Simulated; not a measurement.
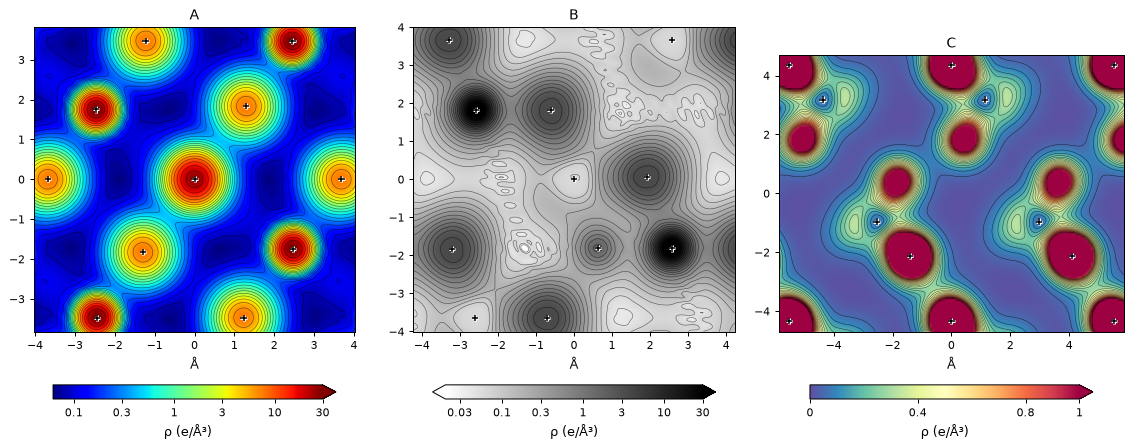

The valence pseudo-density of 3 systems, each on a plane through atoms (crosses mark nuclei in the plane).

The calculation used an electronic-structure code, DFT PBE, scalar-relativistic, plane waves, PAW.

System 1: Mg₁₅CdO₁₆ (cell with a defect), the (100) plane of the calculation cell. 

System 2: SiO₂, the (110) plane of the conventional cell. Space group P3₁21; a cell that goes back to a database of computed crystals (as listed there, or changed since), not necessarily the ambient phase.

```
Si O
1.0
     5.02004    0.00000    0.00000
    -2.51002    4.34748    0.00000
     0.00000    0.00000    5.50947
Si O
3 6
Direct
  0.52347 0.52347 0.00000
  0.00000 0.47653 0.66667
  0.47653 0.00000 0.33333
  0.25576 0.41446 0.79457
  0.58554 0.84130 0.12791
  0.15870 0.74424 0.46124
  0.41446 0.25576 0.20543
  0.74424 0.15870 0.53876
  0.84130 0.58554 0.87209
```

System 3: Al₈Ga₈HN₁₆ (cell with a defect), the (010) plane of the calculation cell. Spin-polarised.

```
Al Ga N H
1.0
     0.00000   -6.33655    4.46314
     0.00000    6.33655    4.46314
    -6.33655    0.00000   -4.46314
Al Ga N H
8 8 16 1
Direct
  0.50000 0.24861 0.25027
  0.24942 0.49956 0.24806
  0.75059 0.00074 0.25054
  0.99847 0.75015 0.25029
  0.74774 0.49942 0.74880
  0.00090 0.25104 0.75104
  0.49961 0.74975 0.74851
  0.24926 0.99786 0.74880
  0.74713 0.24868 0.99954
  0.49913 0.49957 0.99957
  0.99853 0.99727 0.99955
  0.24941 0.74929 0.99955
  0.99899 0.49943 0.49785
  0.24932 0.24919 0.49784
  0.75101 0.75090 0.50126
  0.50074 0.00116 0.50124
  0.74351 0.24355 0.24970
  0.49760 0.49390 0.25387
  0.99342 0.99366 0.24974
  0.24375 0.74776 0.25387
  0.98944 0.49338 0.74524
  0.24329 0.23959 0.74521
  0.74325 0.74348 0.74939
  0.49335 0.99343 0.74938
  0.50507 0.25520 0.49955
  0.25512 0.50529 0.49882
  0.75592 0.00607 0.50029
  0.00504 0.75517 0.49954
  0.75528 0.50528 0.99955
  0.00053 0.25068 0.99954
  0.50885 0.75899 0.99950
  0.25514 0.00544 0.99954
  0.24720 0.49733 0.99955
```

**Which map belongs to which system?**

Panel A is system 1, Mg₁₅CdO₁₆: the plane holds Cd, Mg and O. Mg–O (2.01 Å): ρ at the midpoint is about 0.4 e/Å³. Panel B is system 3, Al₈Ga₈HN₁₆: the plane holds Al, Ga, N and H. Al–N (1.92 Å): ρ is about 0.65 e/Å³ halfway. Panel C is system 2, SiO₂: the plane holds Si and O. Si–O (1.63 Å): ρ is about 1.2 e/Å³ halfway.

Wall-clock times: PBE cell relaxation (9 atoms), 42 s on 2 threads; PBE relaxation (2 runs, 32 to 33 atoms), 62 s to 1.8 min each on 4 threads. They ran on various Arm Neoverse and Intel Xeon processors. Launch command of the longest: `dft run input.yaml --threads 4 --pin off --max-ram 10240MiB --backend cpu --events-out ev --progress --plain --runs-dir out`. The times give a sense of scale, and aren't a controlled comparison. The hosts were shared, so the times are rough. The program was a development build.
